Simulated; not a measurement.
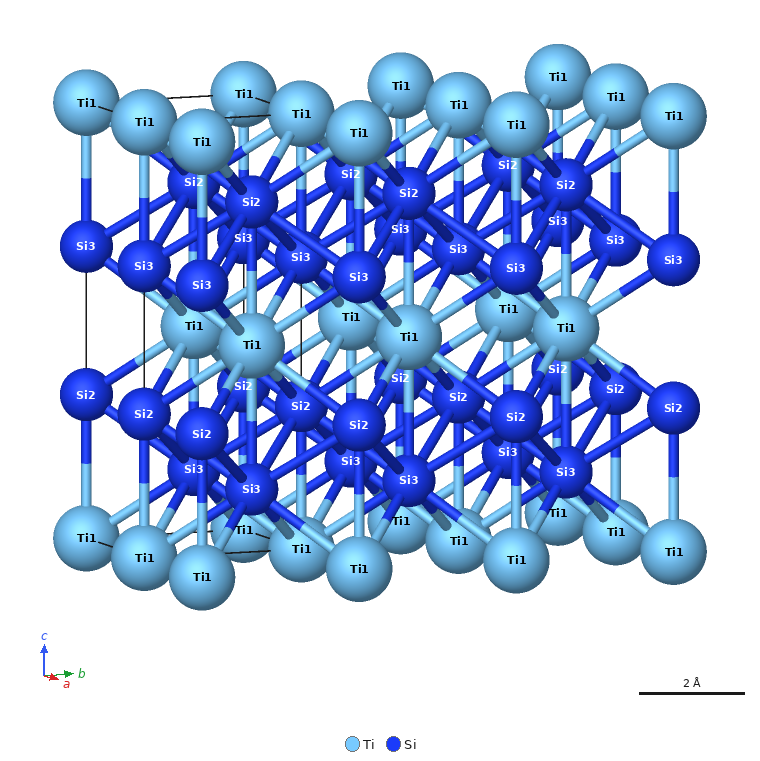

The structure (ball-and-stick view of the cell 2 times as large as that of the calculation, set on its symmetry axes, repeated 2 × 3 × 1, seen slightly off an axis; atoms are numbered from 1 in the order of the input).

**Two runs on TiSi2**

System: TiSi2 (3 atoms in the cell).
Method of run A: DFT, PBE, plane waves, PAW, Ueff = 2 eV on Ti d, no spin polarisation.

The structure derives from a Materials Project entry. Text and figures count atoms from 1; the logs count them from 0 in places.

Input file, run A:
```yaml
crystal:
  lattice:
    - [-1.4856866039, 1.6196624479, 4.2047460604]
    - [1.4856866039, -1.6196624479, 4.2047460604]
    - [1.4856866039, 1.6196624479, -4.2047460604]
  atoms:
    - { symbol: Ti, position: [0.0, 0.0, 0.0] }
    - { symbol: Si, position: [0.3296402049, 0.3296402049, 0.0] }
    - { symbol: Si, position: [0.6703597951, 0.6703597951, 0.0] }
basis:
  ecutwfc: 420
kpoints:
  mp_grid: { grid: [22, 22, 22] }
hamiltonian:
  xc: pbe
  hubbard: { sites: [{ species: Ti, l: d, u_eff: 2.0 }], double_counting: fll }
scf:
  occupations: { method: gaussian, width: 0.15 }
output:
  forces: true
  eigenvalues: true
  stress: true
```

Command:
```bash
dft run input.yaml --threads 1 --pin off --max-ram 2560MiB --backend cpu --events-out ev --progress --plain --runs-dir out
```

Hardware: 1 thread of AMD EPYC (Zen 5), 32 GiB of memory available, shared host.

Output, shortened to warnings, some set-up lines, iterations and results (run A):
```
Basis set: ecut = 420 eV, 787 PW (Γ), FFT grids on a1+a3, a2+a3, a3, exchange–correlation on 48×40×64 points (8 copies of the dense FFT grid, shifted against one another)
Symmetry: 8 space group operations
k-points: 1530 of 10648
Initial density: superposition of atomic densities (chi_scale 0.1, normalization cell, long waves kept (reshape's long-wave potential 0.00 eV rms))
[...]
SCF iter   1: F=—  HF=-3770.334551 eV  |F-HF|=—  |Δ(HF+E_count)|=         —  Δρ=3.53e-2  dr2=7.02e-1  ethr=3.10e-3  ⟨swp⟩=5.1  Hψ=113545  notcnv=0
SCF iter   2: F=—  HF=-3770.296637 eV  |F-HF|=—  |Δ(HF+E_count)|=   3.79e-2  Δρ=2.18e-2  dr2=3.64e-1  ethr=3.10e-3  ⟨swp⟩=2.0  Hψ=39322  notcnv=0  defer=153
SCF iter   3: F=—  HF=-3770.250750 eV  |F-HF|=—  |Δ(HF+E_count)|=   4.59e-2  Δρ=1.49e-2  dr2=9.78e-2  ethr=1.82e-3  ⟨swp⟩=2.1  Hψ=36276  notcnv=0  defer=156
SCF iter   4: F=—  HF=-3770.228977 eV  |F-HF|=—  |Δ(HF+E_count)|=   2.18e-2  Δρ=2.24e-3  dr2=1.59e-3  ethr=4.89e-4  ⟨swp⟩=2.8  Hψ=48059  notcnv=0  defer=181
SCF iter   5: F=—  HF=-3770.229622 eV  |F-HF|=—  |Δ(HF+E_count)|=   6.45e-4  Δρ=3.18e-4  dr2=3.24e-5  ethr=7.95e-6  ⟨swp⟩=2.4  Hψ=36120  notcnv=0  defer=177
SCF iter   6: F=—  HF=-3770.229625 eV  |F-HF|=—  |Δ(HF+E_count)|=   3.18e-6  Δρ=7.80e-5  dr2=1.88e-6  ethr=1.62e-7  ⟨swp⟩=2.3  Hψ=28585  notcnv=0  defer=177
SCF iter   7: F=-3770.229625 eV  HF=-3770.229625 eV  |F-HF|=3.10e-9  |Δ(HF+E_count)|=   3.43e-8  Δρ=1.06e-5  dr2=2.65e-8  ethr=5.00e-10  ⟨swp⟩=3.7  Hψ=80920  notcnv=0
SCF 1 converged in 7 iterations: F = -3770.229625 eV  dr2 = 2.65e-8
SCF converged after 7 iterations
Free energy (F): -3770.229625 eV
Harris-Foulkes:  -3770.229625 eV  (|F-HF|=3.10e-9)
Internal energy: -3770.214630 eV  (E = F + TS)
E sigma→0 (E₀):  -3770.222128 eV
Entropy (-TS):   -0.014995 eV (-4.998 meV/atom)
Fermi energy:    13.257276 eV
--- Per-component energies (eV) ---
  E_band       = -96.659434
  E_kinetic    = 362.025044
  E_local      = -995.818585  (includes V_loc(G=0)·N_el)
  E_nonlocal   = 58.312488
  E_hartree    = 437.667692
  E_xc         = -212.815565
  E_vxc        = -222.146077  (∫ρ·V_xc dr)
  E_hubbard    = 2.137664  (on-site DFT+U / exact-exchange correction)
  E_vhub       = 1.122685  (the Hubbard potential's part of the band-sum identity)
  E_paw        = -2072.771666  (= ΣΔE_a)
  E_vpaw       = -175.488231  (= ΣTr[D̂ρ^β])
  E_aug_tail   = 0.000147  (compensation charges beyond the density's cutoff)
  E_ewald      = -1348.951848
  E_smearing   = -0.014995  (= −TS)
  E_closure    = -0.000000  (closes the sum)
  Σ components = -3770.229625   (vs F -3770.229625, Δ=0.00e0)
--- Forces (eV/Å), atoms counted from 1 ---
  atom   1  Ti     0.00000000     0.00000000     0.00000000
  atom   2  Si     0.00000000     0.00000000    -0.32270031
  atom   3  Si     0.00000000     0.00000000     0.32270031
  max |Σ_I F_I| component: 0.00e0 eV/Å
--- Stress (GPa, compression-positive) ---
        7.506071       0.000000       0.000000
        0.000000      15.276730       0.000000
        0.000000       0.000000       7.055136
  P = ⅓ Tr σ = 9.9460 GPa (99.460 kbar)
Occupation matrices written to [file]
```

Run B used a changed input.

The two runs side by side:

```tsv
quantity	run A	run B
outcome	converged	converged
free energy per atom (eV)	−1256.7432	−1257.4603
energy per atom, smearing taken to zero (eV)	−1256.7407	−1257.4576
gap on the mesh (eV)	0.00	0.00
pressure (GPa)	9.95	8.31
largest force (eV/Å)	0.323	0.198
SCF iterations	7	6
irreducible k-points	1530	1530
plane waves at Γ	787	787
wall time (shared host)	30 s	14 s
```

What was changed in the input?

The change (lines with − go, lines with + come):
```diff
-  hubbard: { sites: [{ species: Ti, l: d, u_eff: 2.0 }], double_counting: fll }
```

The total energies belong to different models, so their difference says nothing on which is more stable or more accurate. The pressure goes from 9.95 to 8.31 GPa. The largest force goes from 0.323 to 0.198 eV/Å. The SCF takes 6 iterations against 7. On the same kind of shared host run B took about 0.48 times as long. The two runs start from different initial densities, which also moves the count.

Output, shortened to warnings, some set-up lines, iterations and results (run B):
```
Basis set: ecut = 420 eV, 787 PW (Γ), FFT grids on a1+a3, a2+a3, a3, exchange–correlation on 48×40×64 points (8 copies of the dense FFT grid, shifted against one another)
Symmetry: 8 space group operations
k-points: 1530 of 10648
Initial density: superposition of atomic densities (neutral atoms: chi_scale 0, normalization atom), corrected by the library's trained network
[...]
SCF iter   1: F=—  HF=-3772.380924 eV  |F-HF|=—  |Δ(HF+E_count)|=         —  Δρ=3.55e-3  dr2=3.53e-3  ethr=1.77e-3  ⟨swp⟩=5.0  Hψ=118345  notcnv=0
SCF iter   2: F=—  HF=-3772.380824 eV  |F-HF|=—  |Δ(HF+E_count)|=   1.00e-4  Δρ=2.10e-3  dr2=1.31e-3  ethr=1.76e-5  ⟨swp⟩=1.0  Hψ=33660  notcnv=0
SCF iter   3: F=—  HF=-3772.380813 eV  |F-HF|=—  |Δ(HF+E_count)|=   1.05e-5  Δρ=2.68e-4  dr2=2.72e-5  ethr=6.54e-6  ⟨swp⟩=2.7  Hψ=30544  notcnv=0
SCF iter   4: F=—  HF=-3772.380792 eV  |F-HF|=—  |Δ(HF+E_count)|=   2.10e-5  Δρ=1.31e-4  dr2=8.20e-6  ethr=1.36e-7  ⟨swp⟩=2.0  Hψ=34279  notcnv=0
SCF iter   5: F=—  HF=-3772.380792 eV  |F-HF|=—  |Δ(HF+E_count)|=   6.74e-7  Δρ=3.33e-5  dr2=2.89e-7  ethr=4.10e-8  ⟨swp⟩=2.0  Hψ=24760  notcnv=0
SCF iter   6: F=-3772.380792 eV  HF=-3772.380792 eV  |F-HF|=1.33e-9  |Δ(HF+E_count)|=   4.42e-8  Δρ=5.53e-6  dr2=8.28e-9  ethr=5.00e-10  ⟨swp⟩=5.1  Hψ=89183  notcnv=0
SCF 1 converged in 6 iterations: F = -3772.380792 eV  dr2 = 8.28e-9
SCF converged after 6 iterations
Free energy (F): -3772.380792 eV
Harris-Foulkes:  -3772.380792 eV  (|F-HF|=1.33e-9)
Internal energy: -3772.365101 eV  (E = F + TS)
E sigma→0 (E₀):  -3772.372946 eV
Entropy (-TS):   -0.015691 eV (-5.230 meV/atom)
Fermi energy:    13.106088 eV
--- Per-component energies (eV) ---
  E_band       = -95.336325
  E_kinetic    = 362.344347
  E_local      = -998.875759  (includes V_loc(G=0)·N_el)
  E_nonlocal   = 58.628743
  E_hartree    = 440.310591
  E_xc         = -212.710286
  E_vxc        = -222.025443  (∫ρ·V_xc dr)
  E_paw        = -2073.111036  (= ΣΔE_a)
  E_vpaw       = -176.031422  (= ΣTr[D̂ρ^β])
  E_aug_tail   = 0.000148  (compensation charges beyond the density's cutoff)
  E_ewald      = -1348.951848
  E_smearing   = -0.015691  (= −TS)
  E_closure    = -0.000000  (closes the sum)
  Σ components = -3772.380792   (vs F -3772.380792, Δ=0.00e0)
--- Forces (eV/Å), atoms counted from 1 ---
  atom   1  Ti     0.00000000     0.00000000    -0.00000000
  atom   2  Si     0.00000000     0.00000000    -0.19788121
  atom   3  Si     0.00000000     0.00000000     0.19788121
  max |Σ_I F_I| component: 5.55e-17 eV/Å
--- Stress (GPa, compression-positive) ---
        6.105529       0.000000       0.000000
        0.000000      13.665618       0.000000
        0.000000       0.000000       5.152782
  P = ⅓ Tr σ = 8.3080 GPa (83.080 kbar)
```
